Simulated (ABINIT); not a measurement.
**Positron calculation of PtSe₂ (part 2 of 2)**

PtSe₂ (P-3m1, 3 atoms in the cell); Kohn-Sham DFT of a periodic cell, LDA, JTH PAW LDA v2.0, no spin polarisation (ABINIT 10.8.3); cutoff 408.17 eV, 6×6×4 k-mesh, fermi-dirac of 0.05 eV. The structure derives from an entry of the Crystallography Open Database.

Geometry of the input (Å; fractional positions):
```
3.7240  0.0000  0.0000
-1.8620  3.2251  0.0000
0.0000  0.0000  5.0620
Pt 0.0000  0.0000  0.0000
Se 0.6667  0.3333  0.7500
Se 0.3333  0.6667  0.2500
```

## Log, continued
```
 cartesian forces (eV/Angstrom) at end:
    1     -0.00000000000000     0.00000000000000    -0.00000000000000
    2     -0.00000000000000     0.00000000000000    -0.26477350917276
    3      0.00000000000000    -0.00000000000000     0.26477350917276
 frms,max,avg= 1.2481543E-01 2.6477351E-01   0.000E+00  0.000E+00  0.000E+00 e/A
 length scales=  1.000000000000  1.000000000000  1.000000000000 bohr
              =  0.529177210544  0.529177210544  0.529177210544 angstroms
 Fermi (or HOMO) energy (hartree) =   0.13178   Average Vxc (hartree)=  -0.40138
 Eigenvalues (hartree) for nkpt=  24  k points:
 kpt#   1, nband= 15, wtk=  0.00694, kpt=  0.0000  0.0000  0.0000 (reduced coord)
  -0.44659   -0.34346   -0.13223   -0.10583   -0.10583   -0.01409   -0.01409    0.03880
   0.09394    0.09394    0.14790    0.18551    0.18551    0.26228    0.27913
      occupation numbers for kpt#   1
   2.00000    2.00000    2.00000    2.00000    2.00000    2.00000    2.00000    2.00000
   2.00000    2.00000    0.00031    0.00000    0.00000    0.00000    0.00000
 prteigrs : prtvol=0 or 1, do not print more k-points.

--- !EnergyTerms
iteration_state     : {dtset: 1, }
comment             : Components of total free energy in Hartree
kinetic             :  1.47944835295792E+01
hartree             :  8.14376764777247E+00
xc                  : -1.55377867824444E+01
Ewald energy        : -4.30911328099720E+01
psp_core            :  4.94147424670137E+00
local_psp           : -2.51460085257245E+01
PAW spherical_terms :  9.31526447999235E+00
internal            : -4.65799382140955E+01
'-kT*entropy'       : -2.93074530549291E-04
total_energy        : -4.65802312886260E+01
total_energy_eV     : -1.26751266502193E+03
...

--- !EnergyTermsDC
iteration_state     : {dtset: 1, }
comment             : '"Double-counting" decomposition of free energy'
band_energy         : -1.91693361541244E+00
Ewald energy        : -4.30911328099720E+01
psp_core            :  4.94147424670137E+00
xc_dc               : -1.30023286647040E+01
PAW spherical_terms :  6.48897676674143E+00
internal            : -4.65799440766456E+01
'-kT*entropy'       : -2.93074530549291E-04
total_energy_dc     : -4.65802371511762E+01
total_energy_dc_eV  : -1.26751282455005E+03
...

--- !EnergyTermsWithPAWCore
iteration_state     : {dtset: 1, }
comment             : 'Components of total free energy, including PAW core contributions'
Total energy        : -2.32574433804139E+04
Total energy DC     : -2.32574433862764E+04
Total energy (eV)   : -6.32867274918476E+05
Total energy DC (eV): -6.32867275078004E+05
...

 Cartesian components of stress tensor (hartree/bohr^3)
  sigma(1 1)= -1.35806191E-05  sigma(3 2)=  0.00000000E+00
  sigma(2 2)= -1.35806193E-05  sigma(3 1)=  0.00000000E+00
  sigma(3 3)=  3.01673141E-05  sigma(2 1)=  9.87030194E-14

-Cartesian components of stress tensor (GPa)         [Pressure= -2.9481E-02 GPa]
- sigma(1 1)= -3.99555610E-01  sigma(3 2)=  0.00000000E+00
- sigma(2 2)= -3.99555614E-01  sigma(3 1)=  0.00000000E+00
- sigma(3 3)=  8.87553024E-01  sigma(2 1)=  2.90394309E-09

================================================================================
== DATASET  2 ==================================================================

--- !DatasetInfo
iteration_state: {dtset: 2, }
dimensions: {natom: 3, nkpt: 1, mband: 1, nsppol: 1, nspinor: 1, nspden: 1, mpw: 567, }
cutoff_energies: {ecut:  15.0, pawecutdg:  30.0, }
electrons: {nelect:   1.00000000E+00, charge:   0.00000000E+00, occopt:   2.00000000E+00, tsmear:   1.00000000E-02, }
meta: {optdriver: 0, ionmov: 0, optcell: 0, iscf: 17, paral_kgb: 0, }
...

 mkfilename : getden/=0, take file _DEN from output of DATASET   1.

 Exchange-correlation functional for the present dataset will be:
  LDA: Perdew-Wang 92 LSD fit to Ceperley-Alder data - ixc=7
  J.P.Perdew and Y.Wang, PRB 45, 13244 (1992)

 Real(R)+Recip(G) space primitive vectors, cartesian coordinates (Bohr,Bohr^-1):
 R(1)=  7.0373401  0.0000000  0.0000000  G(1)=  0.1420991  0.0820410  0.0000000
 R(2)= -3.5186700  6.0945153  0.0000000  G(2)=  0.0000000  0.1640820  0.0000000
 R(3)=  0.0000000  0.0000000  9.5657936  G(3)=  0.0000000  0.0000000  0.1045392
 Unit cell volume ucvol=  4.1026901E+02 bohr^3
 Angles (23,13,12)=  9.00000000E+01  9.00000000E+01  1.20000000E+02 degrees

 Coarse grid specifications (used for wave-functions):

 getcut: wavevector=  0.0000  0.0000  0.0000  ngfft=  27  27  36
         ecut(hartree)=     15.000   => boxcut(ratio)=   2.12120

 Fine grid specifications (used for densities):

 getcut: wavevector=  0.0000  0.0000  0.0000  ngfft=  36  36  48
         ecut(hartree)=     30.000   => boxcut(ratio)=   2.03514

--- Pseudopotential description ------------------------------------------------
- pspini: atom type   1  psp file is ./Pt.LDA_PW-JTH.xml
 Pseudopotential format is: paw10
 basis_size (lnmax)=  6 (lmn_size= 18), orbitals=   0   0   1   1   2   2
 Spheres core radius: rc_sph= 2.51621648
 Shapefunction is SIN type: shapef(r)=[sin(pi*r/rshp)/(pi*r/rshp)]**2
 Radius for shape functions =  2.25451594
 Compensation charge density is not taken into account in XC energy/potential

- pspini: atom type   2  psp file is ./Se.LDA_PW-JTH.xml
 Pseudopotential format is: paw10
 basis_size (lnmax)=  4 (lmn_size=  8), orbitals=   0   0   1   1
 Spheres core radius: rc_sph= 2.21132333
 Shapefunction is BESSEL type: shapef(r,l)=aa(1,l)*jl(q(1,l)*r)+aa(2,l)*jl(q(2,l)*r)
 Radius for shape functions =  2.00656599
 Compensation charge density is not taken into account in XC energy/potential

--------------------------------------------------------------------------------

================================================================================

--- !BeginCycle
iteration_state: {dtset: 2, }
solver: {iscf: 17, nstep: 80, nline: 4, wfoptalg: 10, }
tolerances: {toldfe: 1.00E-09, }
...

     iter   Etot(hartree)      deltaE(h)  residm     nres2
 ETOT  1  -46.289942388619    -4.629E+01 5.100E-01 3.227E-01
 ETOT  2  -46.764891989716    -4.749E-01 5.573E-01 3.349E-01
 ETOT  3  -46.900378857458    -1.355E-01 1.533E-01 1.812E-01
 ETOT  4  -46.917277487602    -1.690E-02 1.701E-02 1.052E-01
 ETOT  5  -46.919575389189    -2.298E-03 3.974E-03 2.898E-02
 ETOT  6  -46.920115938557    -5.405E-04 1.889E-03 8.651E-03
 ETOT  7  -46.920362948516    -2.470E-04 1.242E-03 3.319E-04
 ETOT  8  -46.920525063967    -1.621E-04 8.549E-04 1.603E-04
 ETOT  9  -46.920636748661    -1.117E-04 6.816E-04 1.109E-05
 ETOT 10  -46.920714230340    -7.748E-05 3.764E-04 5.621E-06
 ETOT 11  -46.920771634419    -5.740E-05 3.334E-04 1.697E-06
 ETOT 12  -46.920814797007    -4.316E-05 2.053E-04 4.354E-07
 ETOT 13  -46.920847851649    -3.305E-05 1.893E-04 2.691E-07
 ETOT 14  -46.920873164315    -2.531E-05 1.211E-04 4.317E-08
 ETOT 15  -46.920892645907    -1.948E-05 1.124E-04 9.156E-08
 ETOT 16  -46.920907595829    -1.495E-05 7.182E-05 5.644E-07
 ETOT 17  -46.920919123099    -1.153E-05 6.728E-05 2.561E-07
 ETOT 18  -46.920927966041    -8.843E-06 4.255E-05 6.466E-07
 ETOT 19  -46.920934785447    -6.819E-06 4.038E-05 9.345E-07
 ETOT 20  -46.920940014152    -5.229E-06 2.522E-05 1.229E-06
 ETOT 21  -46.920944046009    -4.032E-06 2.430E-05 9.607E-07
 ETOT 22  -46.920947135229    -3.089E-06 1.497E-05 1.011E-06
 ETOT 23  -46.920949516525    -2.381E-06 1.465E-05 1.236E-06
 ETOT 24  -46.920951343241    -1.827E-06 8.915E-06 2.058E-06
 ETOT 25  -46.920952748534    -1.405E-06 8.826E-06 2.395E-06
 ETOT 26  -46.920953829838    -1.081E-06 5.318E-06 1.698E-06
 ETOT 27  -46.920954636105    -8.063E-07 5.284E-06 4.289E-06
 ETOT 28  -46.920955285628    -6.495E-07 3.163E-06 2.048E-06
 ETOT 29  -46.920955784225    -4.986E-07 3.139E-06 1.671E-06
 ETOT 30  -46.920956164002    -3.798E-07 1.871E-06 1.853E-06
 ETOT 31  -46.920956452419    -2.884E-07 1.853E-06 2.050E-06
 ETOT 32  -46.920956683826    -2.314E-07 1.102E-06 9.577E-07
 ETOT 33  -46.920956859772    -1.759E-07 1.090E-06 6.349E-07
 ETOT 34  -46.920956986882    -1.271E-07 6.477E-07 4.793E-07
 ETOT 35  -46.920957093359    -1.065E-07 6.399E-07 1.801E-07
 ETOT 36  -46.920957171059    -7.770E-08 3.800E-07 6.813E-08
 ETOT 37  -46.920957232545    -6.149E-08 3.750E-07 6.220E-10
 ETOT 38  -46.920957277126    -4.458E-08 2.226E-07 1.106E-09
 ETOT 39  -46.920957312399    -3.527E-08 2.195E-07 3.876E-11
 ETOT 40  -46.920957338989    -2.659E-08 1.304E-07 7.202E-11
 ETOT 41  -46.920957359520    -2.053E-08 1.284E-07 1.104E-10
 ETOT 42  -46.920957374972    -1.545E-08 7.631E-08 5.367E-10
 ETOT 43  -46.920957387047    -1.208E-08 7.503E-08 3.445E-10
 ETOT 44  -46.920957396055    -9.008E-09 4.466E-08 1.102E-09
 ETOT 45  -46.920957403184    -7.129E-09 4.385E-08 6.974E-10
 ETOT 46  -46.920957408654    -5.471E-09 2.613E-08 3.587E-10
 ETOT 47  -46.920957412766    -4.112E-09 2.562E-08 4.773E-10
 ETOT 48  -46.920957415897    -3.131E-09 1.529E-08 5.743E-10
 ETOT 49  -46.920957418389    -2.492E-09 1.497E-08 4.053E-10
 ETOT 50  -46.920957420206    -1.817E-09 8.943E-09 5.661E-10
 ETOT 51  -46.920957421658    -1.452E-09 8.746E-09 5.241E-10
 ETOT 52  -46.920957422635    -9.770E-10 5.232E-09 9.076E-10
 ETOT 53  -46.920957423534    -8.987E-10 5.110E-09 7.874E-10

 At SCF step   53, etot is converged :
  for the second time, diff in etot=  8.987E-10 < toldfe=  1.000E-09

--- !ResultsGS
iteration_state: {dtset: 2, }
comment   : Summary of ground state results
lattice_vectors:
- [  7.0373401,   0.0000000,   0.0000000, ]
- [ -3.5186700,   6.0945153,   0.0000000, ]
- [  0.0000000,   0.0000000,   9.5657936, ]
lattice_lengths: [   7.03734,    7.03734,    9.56579, ]
lattice_angles: [ 90.000,  90.000, 120.000, ] # degrees, (23, 13, 12)
lattice_volume:   4.1026901E+02
convergence: {deltae: -8.987E-10, res2:  7.874E-10, residm:  5.110E-09, diffor:  0.000E+00, }
etotal    :  -4.69209574E+01
entropy   :   0.00000000E+00
fermie    :  -3.40720420E-01
cartesian_stress_tensor: null
pressure_GPa: null
xred      :
- [  0.0000E+00,   0.0000E+00,   0.0000E+00, Pt]
- [  6.6667E-01,   3.3333E-01,   7.5000E-01, Se]
- [  3.3333E-01,   6.6667E-01,   2.5000E-01, Se]
cartesian_forces: null
force_length_stats: {min: null, max: null, mean: null, }
...

 Integrated electronic density in atomic spheres:
 ------------------------------------------------
 Atom  Sphere_radius  Integrated_density
    1        2.51622          0.01744580
    2        2.21132          0.03284291
    3        2.21132          0.03284291

--------------------------------------------------------------------------------
 Results for electron-positron annihilation:

 # Zero-positron density limit of Arponen and Pajanne fitted by Sterne & Kaiser
   + GGA corrections
   Ref.: P.A. Sterne and J.H. Kaiser, Phys. Rev. B 43, 13892 (1991)
         B. Barbiellini, M.J. Puska, T. Torsti and R.M. Nieminen, Phys. Rev. B 51, 7341 (1995)
 # Enhancement factor of Sterne & Kaiser
   Ref.: P.A. Sterne and J.H. Kaiser, Phys. Rev. B 43, 13892 (1991)

 Positron lifetime                         (ps)   =  2.21058422E+02
 Positron lifetime with IPM for core elec. (ps)   =  2.23192313E+02
 Annihilation rate                         (ns-1) =  4.52369102E+00
 Annihilation rate with IPM for core elec. (ns-1) =  4.48044104E+00

 Annihilation rate core/valence decomposition:
   Core    contribution to ann.rate          (ns-1) =  2.88296454E-01
   Valence contribution to ann.rate          (ns-1) =  4.23539457E+00
   Core    contribution to ann.rate with IPM (ns-1) =  2.24889433E-01
   Valence contribution to ann.rate with IPM (ns-1) =  4.25555161E+00

 Annihilation rate PAW decomposition:
   Plane-wave contribution to ann.rate          (ns-1) =  4.41961160E+00
   Plane-wave valence contribution to ann.rate  (ns-1) =  4.26822106E+00
   On-site core contribution to ann.rate        (ns-1) =  1.36905915E-01
   On-site valence contribution to ann.rate     (ns-1) = -3.28264882E-02
   Plane-wave contribution to ann.rate with IPM (ns-1) =  4.36721322E+00
   Plane-wave core contrb. to ann.rate with IPM (ns-1) =  7.60448191E-02

      (*) IPM=Independent particle Model

================================================================================

 ----iterations are completed or convergence reached----

 Mean square residual over all n,k,spin=   51.104E-10; max=  51.104E-10
 reduced coordinates (array xred) for    3 atoms
       0.000000000000      0.000000000000      0.000000000000
       0.666666666667      0.333333333333      0.750000000000
       0.333333333333      0.666666666667      0.250000000000
 rms dE/dt=  0.0000E+00; max dE/dt=  0.0000E+00; dE/dt below (all hartree)
    1       0.000000000000      0.000000000000      0.000000000000
    2       0.000000000000      0.000000000000      0.000000000000
    3       0.000000000000      0.000000000000      0.000000000000

 cartesian coordinates (angstrom) at end:
    1      0.00000000000000     0.00000000000000     0.00000000000000
    2      1.86199999872629     1.07502620050694     3.79649999744201
    3     -0.00000000001764     2.15005240101387     1.26549999914734
 length scales=  1.000000000000  1.000000000000  1.000000000000 bohr
              =  0.529177210544  0.529177210544  0.529177210544 angstroms
 Fermi (or HOMO) energy (hartree) =  -0.34072   Average Vxc (hartree)=  -0.31038
 Eigenvalues (hartree) for nkpt=   1  k points:
 kpt#   1, nband=  1, wtk=  1.00000, kpt=  0.0000  0.0000  0.0000 (reduced coord)
  -0.34072

--- !EnergyTerms
iteration_state     : {dtset: 2, }
comment             : Components of total free energy in Hartree
kinetic             :  1.30866377286715E-01
local_psp           : -9.31207509013117E-01
PAW spherical_terms :  1.68674431426612E-03
positronic          : -7.98654387412135E-01
electronic          : -4.65802371511762E+01
electron_positron_interaction:  4.57947553555186E-01
total_energy        : -4.69209439850331E+01
total_energy_eV     : -1.27678392980278E+03
...

--- !EnergyTermsDC
iteration_state     : {dtset: 2, }
comment             : '"Double-counting" decomposition of free energy'
band_energy         : -3.40720420274807E-01
PAW spherical_terms :  0.00000000000000E+00
electron_positron_dc: -4.57947405638137E-01
positronic          : -7.98667825912943E-01
electronic          : -4.65802371511762E+01
electron_positron_interaction:  4.57947553555186E-01
total_energy_dc     : -4.69209574235339E+01
total_energy_dc_eV  : -1.27678429548301E+03
...

== END DATASET(S) ==============================================================
================================================================================

 -outvars: echo values of variables after computation  --------
            acell      1.0000000000E+00  1.0000000000E+00  1.0000000000E+00 Bohr
           etotal1    -4.6580237151E+01
           etotal2    -4.6920957424E+01
            fcart1    -0.0000000000E+00  5.8908599933E-29 -2.8912057933E-19
                      -5.7393387049E-29  4.7863237445E-29 -5.1490249612E-03
                       5.7393387049E-29 -1.0677183738E-28  5.1490249612E-03
            fcart2     9.9999999999E+99  9.9999999999E+99  9.9999999999E+99
                       9.9999999999E+99  9.9999999999E+99  9.9999999999E+99
                       9.9999999999E+99  9.9999999999E+99  9.9999999999E+99
            rprim      7.0373400881E+00  0.0000000000E+00  0.0000000000E+00
                      -3.5186700441E+00  6.0945152914E+00  0.0000000000E+00
                       0.0000000000E+00  0.0000000000E+00  9.5657936429E+00
           strten1    -1.3580619147E-05 -1.3580619284E-05  3.0167314133E-05
                       0.0000000000E+00  0.0000000000E+00  9.8703019392E-14
           strten2     9.9999999999E+99  9.9999999999E+99  9.9999999999E+99
                       9.9999999999E+99  9.9999999999E+99  9.9999999999E+99
           xangst      0.0000000000E+00  0.0000000000E+00  0.0000000000E+00
                       1.8619999987E+00  1.0750262005E+00  3.7964999974E+00
                      -1.7639439108E-11  2.1500524010E+00  1.2654999991E+00
             xred      0.0000000000E+00  0.0000000000E+00  0.0000000000E+00
                       6.6666666667E-01  3.3333333333E-01  7.5000000000E-01
                       3.3333333333E-01  6.6666666667E-01  2.5000000000E-01
 Calculation completed.
```

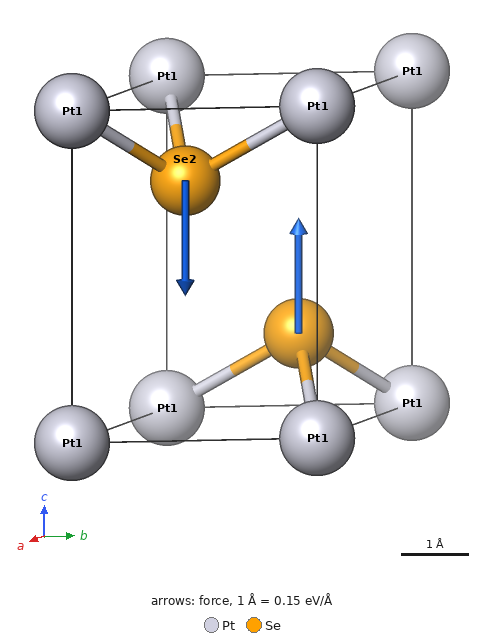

Fig. 1: Forces on the atoms as blue arrows (ball-and-stick view of the cell of the calculation, seen slightly off an axis; atoms are numbered from 1 in the order of the input). The largest act on Se2, Se3 (0.26 eV/Å). The geometry is not a stationary point of this energy.

Launch command: `abinit run.abi > log 2>&1`.
